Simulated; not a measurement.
System: AlGaAs₂, space group R3m (No. 160).

The given structure:
```xyz
12
Lattice="2.0057 -3.4739 0.0000 2.0057 -1.1580 -6.5459 10.0283 3.4739 0.0000" Properties=species:S:1:pos:R:3 pbc="T T T"
Al    2.9669   -0.3618   -0.0047
Al    6.9782   -0.3618   -0.0047
Al   10.9895   -0.3618   -0.0047
Ga    2.9669   -2.6777   -3.2704
Ga    4.9725    0.7962   -3.2704
Ga    8.9839    0.7962   -3.2704
As   10.9895    1.9541   -4.0942
As    4.9725   -1.5198   -4.0942
As    8.9839   -1.5198   -4.0942
As    2.9669   -2.6777   -0.8130
As    4.9725    0.7962   -0.8130
As    8.9839    0.7962   -0.8130
```

Method: rigid opening of a crystal across a plane by lengthening cell vector c along the normal, one cut a cell, unrelaxed, by plane-wave density functional theory with PAW datasets, free energies less that of the undisturbed cell; scalar-relativistic. Level: r2SCAN, no spin polarisation.

wave cutoff 500 eV; k mesh 7×4×3; occupations Gaussian; smearing width 0.05 eV; k shift (0, 0, 0) (mesh steps); start as given; height of the cut 0 (fraction of cell vector c).

Describe the result: the separation energy and traction against opening. The opening takes the values −0.30, −0.15, 0.00, 0.25, 0.50, 0.75, 1.00, 1.50, 2.00, 3.00, 4.50, 6.00 Å.

The energy levels off at about 3350 mJ/m², the work of separating the two rigid halves, or 1670 mJ/m² for each new face on average. The energy rises on both sides of the starting structure, which is therefore the lowest of these points. The separation energy is 374.8 mJ/m² at opening −0.30 Å and 3347.6 mJ/m² at 6.00 Å; the lowest computed point is at opening 0.00 Å (0.0 mJ/m²), and no other minimum shows. The traction goes from −27.29 GPa at opening −0.30 Å to 0.03 GPa at 6.00 Å, not monotonically, with a high of 21.94 GPa at 0.75 Å.

```json
{"opening (Å)": "-0.30", "separation energy (mJ/m²)": "374.8", "traction (GPa)": "-27.29"}
{"opening (Å)": "-0.15", "separation energy (mJ/m²)": "85.5", "traction (GPa)": "-11.91"}
{"opening (Å)": "0.00", "separation energy (mJ/m²)": "0.0", "traction (GPa)": "-0.03"}
{"opening (Å)": "0.25", "separation energy (mJ/m²)": "180.5", "traction (GPa)": "13.25"}
{"opening (Å)": "0.50", "separation energy (mJ/m²)": "608.9", "traction (GPa)": "20.11"}
{"opening (Å)": "0.75", "separation energy (mJ/m²)": "1143.6", "traction (GPa)": "21.94"}
{"opening (Å)": "1.00", "separation energy (mJ/m²)": "1678.1", "traction (GPa)": "19.98"}
{"opening (Å)": "1.50", "separation energy (mJ/m²)": "2480.9", "traction (GPa)": "12.77"}
{"opening (Å)": "2.00", "separation energy (mJ/m²)": "2944.0", "traction (GPa)": "6.21"}
{"opening (Å)": "3.00", "separation energy (mJ/m²)": "3258.4", "traction (GPa)": "1.30"}
{"opening (Å)": "4.50", "separation energy (mJ/m²)": "3337.1", "traction (GPa)": "0.16"}
{"opening (Å)": "6.00", "separation energy (mJ/m²)": "3347.6", "traction (GPa)": "0.03"}
```

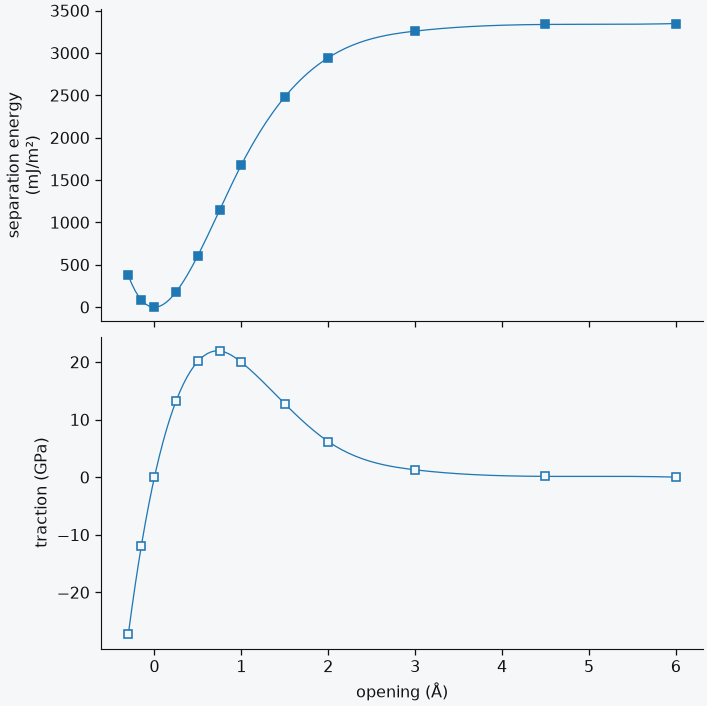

Caveats: gap closes along the scan on a mesh chosen for the insulator; odd k mesh can miss points on the zone edge; reference crystal is not relaxed.

Time and hardware: 12 of the runs behind this (r2SCAN single point; inputs of 12 atoms) needed 46 s to 2.3 min of wall time each (median 71 s), on 2 threads of Intel Xeon at 2.7 GHz or virtual AMD Turin (Zen 5). Launch command: `dft run input.yaml --threads 2 --pin off --max-ram 5120MiB --backend cpu --events-out ev --progress --plain --runs-dir out`. The hosts were shared, and the program was a development build.
